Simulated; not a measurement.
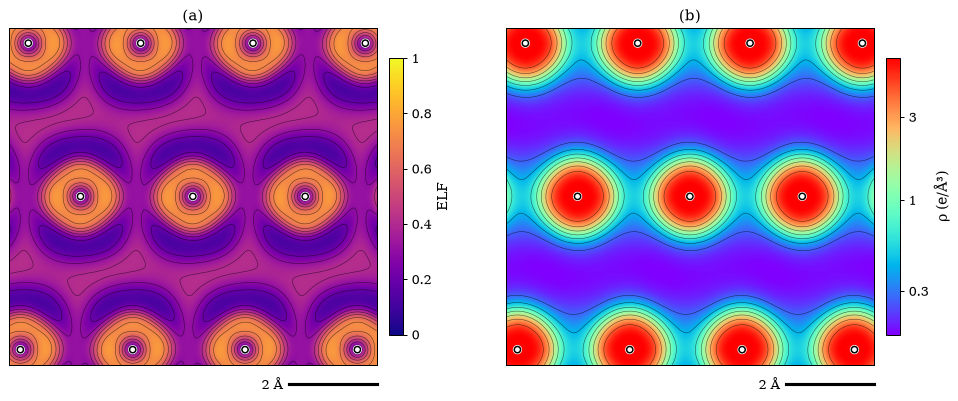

Mo. (a) ELF; (b) valence pseudo-density on the (011) plane of the conventional cell. Circles mark the nuclei in the plane (Mo).

Space group P-1; a cell that goes back to a database of computed crystals (as listed there, or changed since), not necessarily the ambient phase; computed pressure about 4 GPa in this cell; computed without spin polarisation.

Computed with DFT r2SCAN, scalar-relativistic, plane waves, PAW.

In a PAW calculation such maps are meaningful between the atoms, not at the nuclei.

The calculation's input:

```
crystal:
  lattice:
    - [2.5652565622, -0.039741545, 0.0101494564]
    - [-1.3170454686, 2.4580090175, 0.0600193694]
    - [0.0093559172, 0.0692874484, 2.6418079414]
  atoms:
    - { symbol: Mo, position: [0.0, 0.0, 0.5] }
basis:
  ecutwfc: 500
kpoints:
  mp_grid: { grid: [12, 12, 14] }
hamiltonian:
  xc: r2scan
scf:
  occupations: { method: gaussian, width: 0.15 }
output:
  forces: true
  stress: true
  eigenvalues: true
  write_density: true
  write_potential: true
  elf: true
  volumetric_format: npy
```

Command:

```sh
dft run input.yaml --threads 1 --pin off --max-ram 2560MiB --backend cpu --events-out ev --progress --plain --runs-dir out
```

Below, planes, directions and counts refer to the conventional cell (a = 2.57 Å, b = 2.64 Å, c = 2.72 Å, α = 87.10°, β = 63.59°, γ = 89.59°).

Describe what can be read from this map.

- Atoms in the plane: Mo.
- Mo–Mo (2.57 Å): ρ is about 0.52 e/Å³ halfway; the ELF is about 0.30 at the midpoint.
- Between the atoms the lowest density in this plane is 0.17 e/Å³.
- The features right at Mo lie inside the PAW spheres, where the map follows smoothed inner orbitals and isn't to be read closely.

Metal or insulator at this level of theory?

It is gapless in this calculation (a metal or semimetal).

Cost: the r2SCAN single point behind this took 22 s of wall time on one thread of Intel Xeon Platinum 8488C (Sapphire Rapids), with a peak memory of 0.55 GiB. The host was shared, and the program was a development build.
